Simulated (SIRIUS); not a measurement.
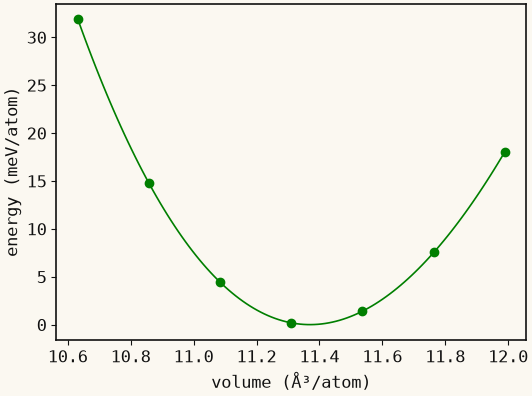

The plot gives the computed energy against volume.

How it was computed, with SIRIUS 7.12.0: all-electron LAPW DFT, no spin polarisation; energies at scaled volumes of the given cell, shape and fractions fixed, counted from the fit's minimum, third-order Birch-Murnaghan fit. Level: PBEsol.

### For which of these solids was it computed?
A. ZnO, P6_3mc (No. 186)
B. GaN, P6_3mc (No. 186)
C. BN, F-43m (No. 216)

B, GaN: energy from 0.17 meV/atom to 31.89 meV/atom, V0 11.37 Å³/atom, B0 189 GPa. The others give: BN, energy from 0.03 meV/atom to 38.34 meV/atom, V0 5.858 Å³/atom, B0 385 GPa; ZnO, energy from 0.49 meV/atom to 24.19 meV/atom, V0 11.77 Å³/atom, B0 145 GPa.

For GaN, limits of the calculation: the atomic fractions, and in a volume scan the shape, are frozen while scaling, which makes layered, chain and framework solids too stiff.

For ZnO, limits of the calculation: the atomic fractions, and in a volume scan the shape, are frozen while scaling, which makes layered, chain and framework solids too stiff.

Run times: 3 timed runs behind this (PBEsol equation of state; inputs of 2 to 4 atoms) took 5.3 to 30 min of wall time each, on 1 to 2 threads of Arm Neoverse V1. The hosts were shared with other jobs, which can slow a run.
